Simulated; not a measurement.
GaAs: geometry relaxation (part 1 of 2)

GaAs (slab, 4 atoms in the cell), computed with DFT PBE, scalar-relativistic, plane waves, PAW, PAW set soft_1, no spin polarisation.

The structure derives from an entry of the Crystallography Open Database. The input holds or restrains some coordinates. Figures and captions count atoms from 1; the log counts them from 0 in places.

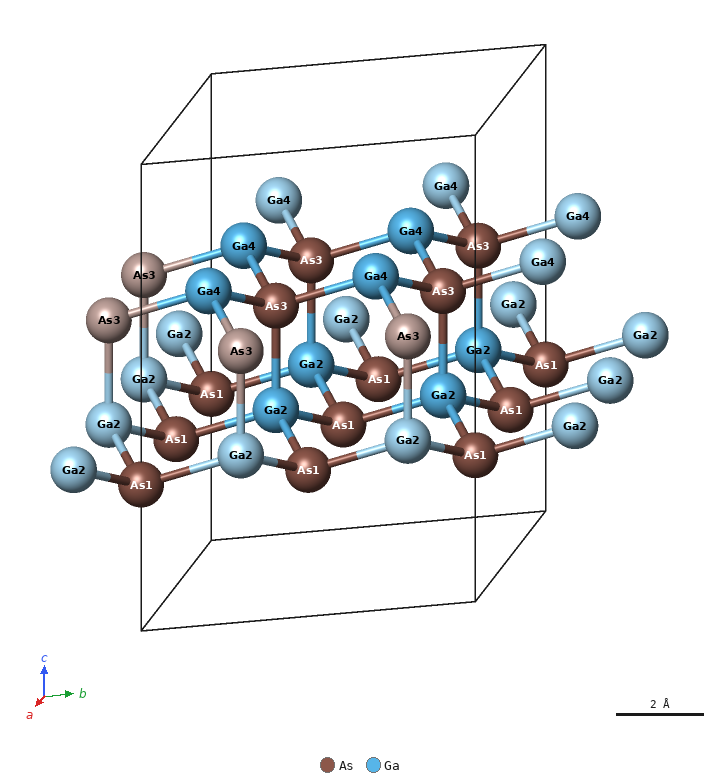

Fig. 1: The starting structure (ball-and-stick view of the 2 × 2 repeat of the cell, with the vacuum cut short, seen slightly off an axis; neighbours outside the cell are drawn fainter; atoms are numbered from 1 in the order of the input). An atom can appear more than once, as a periodic image. Near neighbours in the periodic cell (some may lie outside the picture): As has 3 Ga at 2.49 Å; Ga has 4 As at 2.49 Å; As has 4 Ga at 2.49 Å; Ga has 3 As at 2.49 Å.

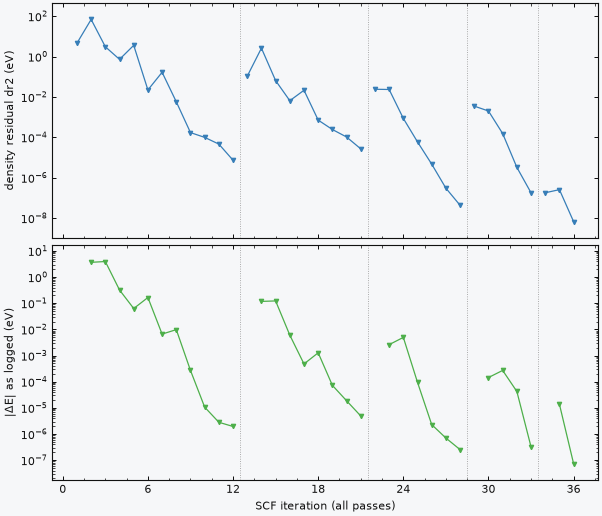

Fig. 2: Convergence of the self-consistent field: density residual dr2 and size of the energy change against the SCF iteration. The dotted lines part the SCF passes of the relaxation: geometry steps, rejected trials and re-solves on a re-selected basis. The 5 passes take 3 to 12 iterations each, 36 in all.

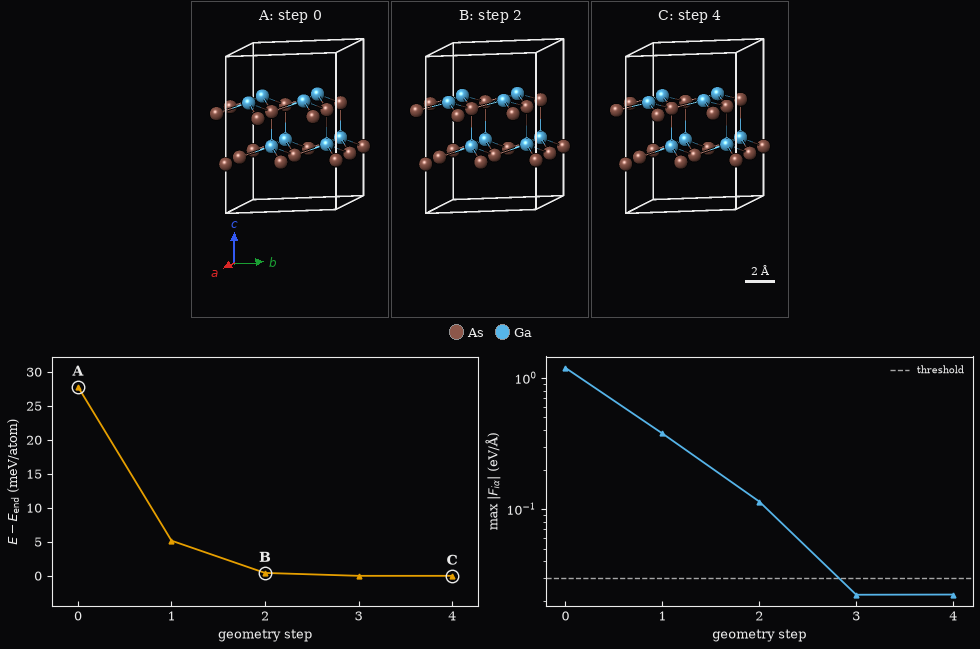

Fig. 3: Frames of the restrained relaxation (ball-and-stick view of the 2 × 2 repeat of the cell, with the vacuum cut short, with bonded neighbours outside it, seen slightly off an axis) above the curves, on which the letters mark them (the first geometry is step 0 here and step 1 in the log).

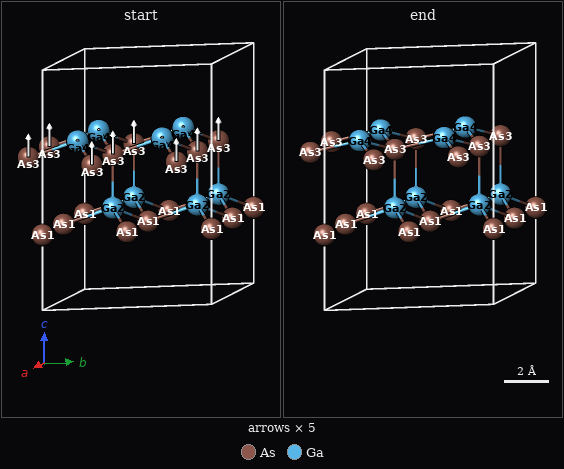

Fig. 4: Before (left) and after (right) the restrained relaxation, at one scale (ball-and-stick view of the 2 × 2 repeat of the cell, with the vacuum cut short, with bonded neighbours outside it, seen slightly off an axis). The white arrows give the displacements, magnified 5 times. The atom that moves furthest is As3 (0.24 Å). Largest moves by element: As 0.24 Å, Ga 0.02 Å. The cell doesn't change. Distances before and after: Ga2–As3 2.488 → 2.728 Å, As3–Ga4 2.488 → 2.425 Å. Among the angles that change: Ga2–As3–Ga4 109.5° → 104.7°, Ga4–As3–Ga4 109.5° → 113.8°, As3–Ga4–As3 109.5° → 113.8°. After 4 geometry steps the energy has fallen by 27.8 meV per atom. Largest force component left free by the constraints: 1.2 eV/Å at the start, 0.022 eV/Å at the end. (Atoms are counted from 1 in the order of the input.)

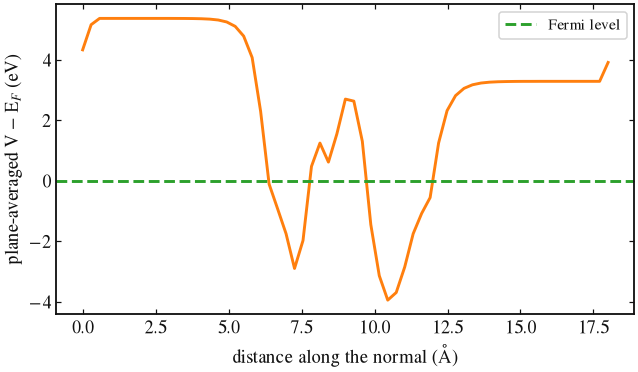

Fig. 5: Plane average of the electrostatic potential energy of an electron across the cell, from the Fermi level. The vacuum level lies 3.28 eV above the Fermi level on the upper side and 5.36 eV on the lower.

The input that produced these results follows, with the program's output.

### Input file
```yaml
crystal:
  lattice:
    - [4.062960926, 0.0, 0.0]
    - [-2.031480463, 3.5186273765, 0.0]
    - [0.0, 0.0, 18.1467421306]
  atoms:
    - { symbol: As, position: [0.0, 0.0, 0.385744171] }
    - { symbol: Ga, position: [0.3333333333, 0.6666666667, 0.4314465026] }
    - { symbol: As, position: [0.3333333333, 0.6666666667, 0.5685534974] }
    - { symbol: Ga, position: [0.6666666667, 0.3333333333, 0.614255829] }
basis:
  ecutwfc: 420
kpoints:
  mp_grid: { grid: [9, 9, 1] }
hamiltonian:
  xc: pbe
  pseudopotentials: { kind: paw, paw: { folder: soft_1 } }
scf:
  occupations: { method: gaussian, width: 0.05 }
output:
  forces: true
  eigenvalues: true
relax:
  adjacent_minimum: "off"
  f_tol: 0.03
  max_steps: 50
  constraints: [{ sites: [0, 1] }]
efield:
  axis: 3
  dipole_correction: true
  ramp_width: 0.04
```

Launched with:
```bash
dft run input.yaml --threads 2 --pin off --max-ram 6144MiB --backend cpu --events-out ev --progress --plain --runs-dir out
```

### What the program printed
```
Engine: dft, aarch64-unknown-linux-gnu
Pseudopotentials: kind: paw
Pseudopotential: As, paw, valence charge 15, recommended cutoff 420 eV (normal), [file]
Pseudopotential: Ga, paw, valence charge 13, recommended cutoff 420 eV (normal), [file]
Functional definition: PBE
  parameter kappa = 0.804
  parameter beta = 0.06672455060314922
  exchange = pbe_x(kappa = kappa, mu = beta*pi^2/3)
  correlation = pbe_c(beta = beta)
Crystal: 4 atoms, lattice volume = 259.427 Å³
Basis set: ecut = 420 eV, 5053 PW (Γ), exchange–correlation on 60×60×250 points (8 copies of the dense FFT grid, shifted against one another)
Bands: 34, of which v1, the nominal top of the filled ones, is band 28 counted from 1 (27 counted from 0)
Symmetry: 6 space group operations
Space group: P3m1 (ITA 156), of the structure as read, at distance tolerance 6.4e-5 Å
k-points: 12 of 81 (time reversal used)
Non-local potential: As, projectors of the file, l = 0: 2, l = 1: 2, l = 2: 3, l = 3: 1
Non-local potential: Ga, projectors of the file, l = 0: 2, l = 1: 2, l = 2: 3, l = 3: 1
PAW form: soft (Blöchl's): semilocal exchange-correlation on the pseudo side does not see the compensation charge
PAW one-centre angular grid: As, 590 points (default); XC on 64 Gauss nodes
PAW one-centre angular grid: Ga, 590 points (default); XC on 64 Gauss nodes
Initial density: superposition of atomic densities (neutral atoms: chi_scale 0, normalization atom)
Initial wavefunctions: pseudopotential atomic-orbital guess
Functional: x = pbe(κ = 0.804, μ = 0.2195149727645171), c = pbe(β = 0.06672455060314922)
SCF iter   1: F=—  HF=-17278.916797 eV  |F-HF|=—  |Δ(HF+E_count)|=         —  Δρ=2.31e-2  dr2=4.63e0  ethr=3.10e-3  p=-0.000 e·Å  D=-5.44e-7 V/Å  ΔV_dip=0.00 eV  dr2_dipole=1.55e0  V_vac-E_F(+/−)=5.78/5.78 eV  ⟨swp⟩=7.0  Hψ=1763  notcnv=0
efield: sawtooth ramp at fractional position 0.9800 (placed from the atoms, in the widest stretch of the axis that holds none; the zero of the levels goes with the place), width 0.0400; the density the first Hamiltonian is built on has a dipole p = -0.000 e·Å; the dipole correction subtracts the counter field D = -5.44e-7 V/Å, which shifts the + side's vacuum level by +0.00 eV against the − side's; the planar-averaged density in the ramp window peaks in size at 7.6e-6 e/Å³
preconditioner: auto → Resta (q_TF=auto, 2.113 Å⁻¹)  ε∞=2.0  [insulator: Δε(μ)=1.114 eV  Ē_g=13.609 eV  σ=0.050 eV  W_gap=1.00  n_scr=54 (ndim 8)  ℏωp=13.8 eV  f_vac=0.578  D(μ)=0.00/eV (n_scr^D=0)  ε∞_Penn≈2.0  vacuum switching on, ρ_ref=1.3e-2 e/Å³]
SCF iter   2: F=—  HF=-17282.597276 eV  |F-HF|=—  |Δ(HF+E_count)|=    3.68e0  Δρ=3.65e-2  dr2=6.93e1  ethr=3.10e-3  p=0.560 e·Å  D=3.90e-1 V/Å  ΔV_dip=-7.09 eV  dr2_dipole=3.52e1  V_vac-E_F(+/−)=0.77/7.85 eV  ⟨swp⟩=4.7  Hψ=860  notcnv=0  defer=19  recentre
preconditioner: auto → LDOS  [metal: Δε(μ)=0.024 eV  Ē_g=13.483 eV  σ=0.050 eV  W_gap=0.26  n_scr=54 (ndim 8)  ℏωp=13.8 eV  f_vac=0.585  D(μ)=3.23/eV (n_scr^D=8)  β→1.0]
SCF iter   3: F=—  HF=-17278.647938 eV  |F-HF|=—  |Δ(HF+E_count)|=    3.95e0  Δρ=1.84e-2  dr2=3.07e0  ethr=3.10e-3  p=0.021 e·Å  D=1.49e-2 V/Å  ΔV_dip=-0.27 eV  dr2_dipole=1.09e0  V_vac-E_F(+/−)=5.37/5.64 eV  ⟨swp⟩=4.8  Hψ=850  notcnv=0  defer=18
SCF iter   4: F=—  HF=-17278.325677 eV  |F-HF|=—  |Δ(HF+E_count)|=   3.22e-1  Δρ=1.17e-2  dr2=7.30e-1  ethr=3.10e-3  p=0.113 e·Å  D=7.87e-2 V/Å  ΔV_dip=-1.43 eV  dr2_dipole=1.53e-1  V_vac-E_F(+/−)=4.38/5.81 eV  ⟨swp⟩=2.3  Hψ=543  notcnv=0  defer=18
SCF iter   5: F=—  HF=-17278.388756 eV  |F-HF|=—  |Δ(HF+E_count)|=   6.31e-2  Δρ=9.14e-3  dr2=3.61e0  ethr=1.30e-3  p=0.222 e·Å  D=1.55e-1 V/Å  ΔV_dip=-2.80 eV  dr2_dipole=1.67e0  V_vac-E_F(+/−)=2.80/5.60 eV  ⟨swp⟩=4.0  Hψ=658  notcnv=0  defer=20  recentre
SCF iter   6: F=—  HF=-17278.222307 eV  |F-HF|=—  |Δ(HF+E_count)|=   1.66e-1  Δρ=2.06e-3  dr2=2.23e-2  ethr=1.30e-3  p=0.156 e·Å  D=1.09e-1 V/Å  ΔV_dip=-1.97 eV  dr2_dipole=3.10e-3  V_vac-E_F(+/−)=3.36/5.32 eV  ⟨swp⟩=2.7  Hψ=534  notcnv=0  defer=20
SCF iter   7: F=—  HF=-17278.228945 eV  |F-HF|=—  |Δ(HF+E_count)|=   6.64e-3  Δρ=1.97e-3  dr2=1.67e-1  ethr=3.98e-5  p=0.171 e·Å  D=1.19e-1 V/Å  ΔV_dip=-2.17 eV  dr2_dipole=7.69e-2  V_vac-E_F(+/−)=3.17/5.33 eV  ⟨swp⟩=2.2  Hψ=553  notcnv=0  defer=19
SCF iter   8: F=—  HF=-17278.219118 eV  |F-HF|=—  |Δ(HF+E_count)|=   9.83e-3  Δρ=4.54e-4  dr2=5.77e-3  ethr=3.98e-5  p=0.156 e·Å  D=1.09e-1 V/Å  ΔV_dip=-1.97 eV  dr2_dipole=2.59e-3  V_vac-E_F(+/−)=3.32/5.29 eV  ⟨swp⟩=2.0  Hψ=466  notcnv=0  defer=19
SCF iter   9: F=—  HF=-17278.218847 eV  |F-HF|=—  |Δ(HF+E_count)|=   2.71e-4  Δρ=1.20e-4  dr2=1.72e-4  ethr=1.03e-5  p=0.151 e·Å  D=1.06e-1 V/Å  ΔV_dip=-1.92 eV  dr2_dipole=5.61e-5  V_vac-E_F(+/−)=3.37/5.28 eV  ⟨swp⟩=1.7  Hψ=405  notcnv=0  defer=19
SCF iter  10: F=—  HF=-17278.218858 eV  |F-HF|=—  |Δ(HF+E_count)|=   1.07e-5  Δρ=6.68e-5  dr2=9.97e-5  ethr=3.07e-7  p=0.152 e·Å  D=1.06e-1 V/Å  ΔV_dip=-1.92 eV  dr2_dipole=4.85e-5  V_vac-E_F(+/−)=3.36/5.29 eV  ⟨swp⟩=2.0  Hψ=534  notcnv=0  defer=19
SCF iter  11: F=—  HF=-17278.218855 eV  |F-HF|=—  |Δ(HF+E_count)|=   2.82e-6  Δρ=3.95e-5  dr2=4.63e-5  ethr=1.78e-7  p=0.152 e·Å  D=1.06e-1 V/Å  ΔV_dip=-1.92 eV  dr2_dipole=2.22e-5  V_vac-E_F(+/−)=3.37/5.28 eV  ⟨swp⟩=1.0  Hψ=391  notcnv=0  defer=19
SCF iter  12: F=-17278.218843 eV  HF=-17278.218853 eV  |F-HF|=1.04e-5  |Δ(HF+E_count)|=   1.95e-6  Δρ=1.52e-5  dr2=7.37e-6  ethr=4.02e-8  p=0.151 e·Å  D=1.06e-1 V/Å  ΔV_dip=-1.92 eV  dr2_dipole=3.56e-6  V_vac-E_F(+/−)=3.37/5.28 eV  ⟨swp⟩=12.7  Hψ=1747  notcnv=0
SCF 1 converged in 12 iterations: F = -17278.218843 eV  dr2 = 7.37e-6
  greatest PAW one-centre occupation: 0.999 electrons in one spin orbital (limit 2), on the As atom at site 0 (counted from 0), in its partial waves of l = 2
relax step   1: F+E_penalty+E_count = -17278.21884306 eV  Δ(F+E_penalty+E_count) = +0.000e0 eV  max|allowed force component| = 1.196e0 eV/Å  Δτ_max = 0.0000 Å  (12 SCF iters, dr2 threshold 2.25e-5 eV, accepted)
Initial density: handed on by an earlier stage of this run
Initial wavefunctions: those handed on with the density
iter 1 solved again at ethr=2.21e-4 eV; its pass at ethr=3.10e-3 eV (dr2=1.24e-1 eV) is discarded
```

Run time: a run of the PBE relaxation behind this (4 atoms in its input) took 26 s (wall time) on 2 threads of AMD EPYC 7R43 (Zen 3), with a peak memory of 0.57 GiB. The host was shared with other jobs. The program was a development build.
